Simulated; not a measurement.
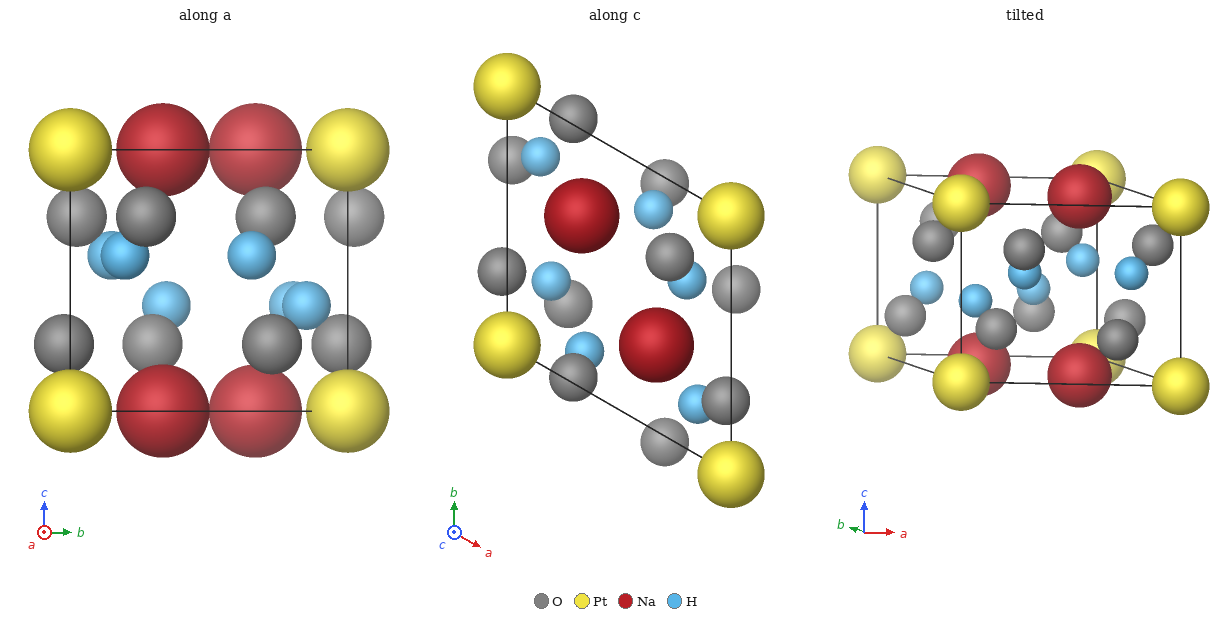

We look at a spheres-only model of the crystal along the a axis, along the c axis and slightly off an axis. Atoms at the boundary of the conventional unit cell (the box) are drawn once for each face, edge or corner they touch.

**What ratio of elements does the structure have?**

Na2H6PtO6. The cell holds 2 Na, 6 H, 1 Pt, 6 O, counting shared atoms by their share.

**State the lattice type.**

Primitive hexagonal lattice; the crystal system is trigonal.

**Determine the space group.**

P-3 (No. 147), with O on 6g, Pt on 1a, Na on 2d and H on 6g.

Provenance: a structure as deposited in the Crystallography Open Database, scaled to 99.8 % of the listed volume; not relaxed. It went into a calculation with the program.

At this level of theory the cell isn't at rest (stretched, at -4 GPa and force components up to 2.2 eV/Å), so its distances can differ from those at equilibrium, the more so the softer the solid.

Time and hardware: the run behind this (15 atoms in its input) took 3.4 min of wall time on one thread (processor not recorded). The program was a development build.
